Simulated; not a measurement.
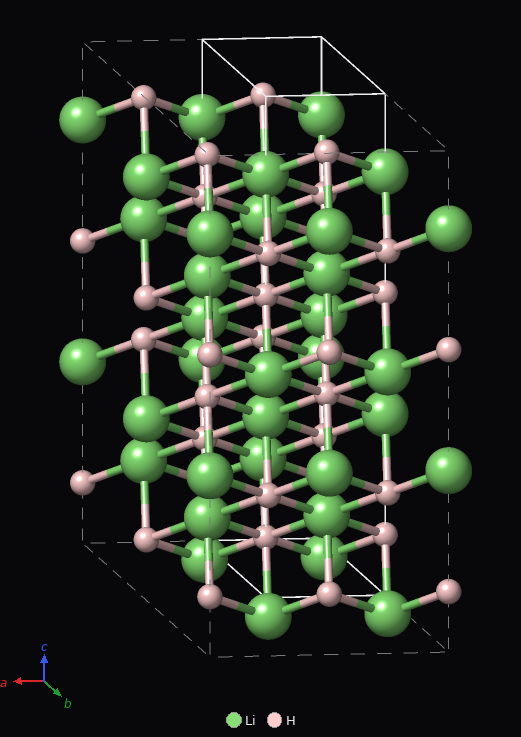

Ball-and-stick drawing of the structure, looking from a general direction. Solid lines give the conventional unit cell, repeated here 2×2×1 times.

LiH, space group P3m1 (No. 156), a = 2.81 Å, b = 2.81 Å, c = 14.28 Å, α = 90.00°, β = 90.00°, γ = 120.00°.

Method used: DFT PBEsol, scalar-relativistic, plane waves, PAW. It ran with a 420 eV plane-wave basis, k-points about 0.29 Å⁻¹ apart, Gaussian smearing of 0.05 eV, no spin polarisation.

> Does it come out as a metal, or with a gap?

A semiconductor at this level, with a gap of 2.61 eV on the k-mesh (the true edges may lie between mesh points, so the gap can be somewhat smaller).

> What is the computed pressure?

The computed pressure is -0.9 GPa (stretched: it would shrink).

The cell started as a structure as deposited in the Crystallography Open Database. The cell was then strained or its atoms displaced on purpose. It was run through an electronic-structure code as a DFT input.

Cost: the PBEsol single point behind this (12 atoms in its input) took 2.4 s of wall time on 2 threads of Intel Xeon at 2.6 GHz (Ice Lake), with a peak memory of 0.39 GiB. The host was shared with other jobs. The program was a development build.
